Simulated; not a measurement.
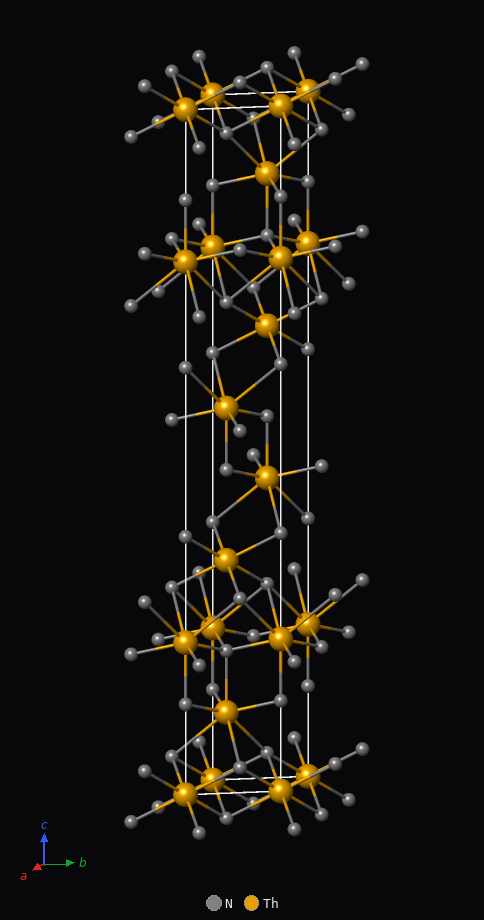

Crystal structure, ball-and-stick style, seen slightly off an axis. One conventional unit cell is framed, with atoms on its boundary repeated. Some atoms of the next cells are drawn as well. Cell: a = 3.85 Å, b = 3.85 Å, c = 27.23 Å, α = 90.00°, β = 90.00°, γ = 120.00°.

Shown is a structure as deposited in the Crystallography Open Database, scaled to 98.3 % of the listed volume, as it stood before any relaxation. A calculation with the program used it as input.

**Notes on the structure:**

Its composition is Th₃N₄. The lattice is rhombohedral (trigonal R) and the space group R-3m (No. 166). The cell comprises 3 formula units: 9 Th, 12 N. Th takes two kinds of site: 3a with six N in a distorted octahedral arrangement at about 2.5 Å; 6c with seven N at about 2.3 to 2.9 Å. N takes two kinds of site: 6c with six Th in a distorted octahedral arrangement at about 2.5 to 2.9 Å; 6c with four Th in a distorted tetrahedral arrangement at about 2.3 to 2.5 Å. The bonds build a three-dimensional framework.

Electronic-structure method: unnamed code, DFT, PAW plane waves, LDA. Parameters: plane-wave cutoff 420 eV, k-points about 0.24 Å⁻¹ apart, cold smearing of 0.037 eV, no spin polarisation.

**Classify it as metallic or gapped, with the value.**

A semiconductor at this level, with a gap of 1.44 eV on the k-mesh.

**Give the Bader charge of each element.**

Th +2.22 to +2.26 e; N -1.71 to -1.66 e.

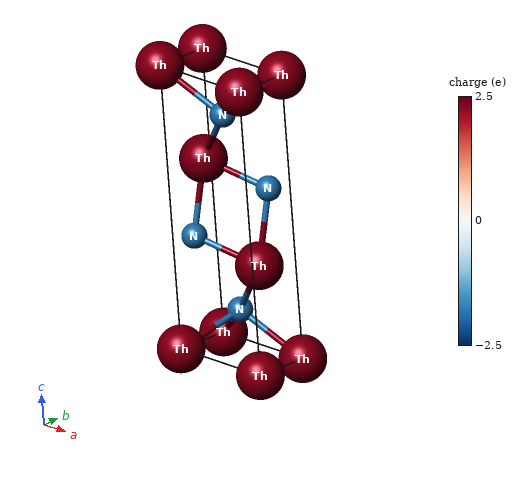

The atoms coloured by those charges. The run's cell of 7 atoms is drawn, so axes and origin can differ from the first picture.

**Is this an equilibrium geometry for the method given?**

No. The largest force is 0.20 eV/Å, on N. The pressure is -4.0 GPa, so the cell would contract.

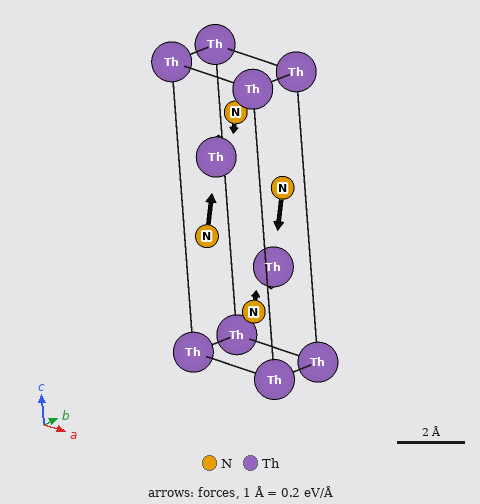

The forces as arrows. The run's cell of 7 atoms is drawn, so axes and origin can differ from the first picture.

Time and hardware: the run behind this (7 atoms in its input) took 64 s of wall time on one thread (processor not recorded). The program was a development build.
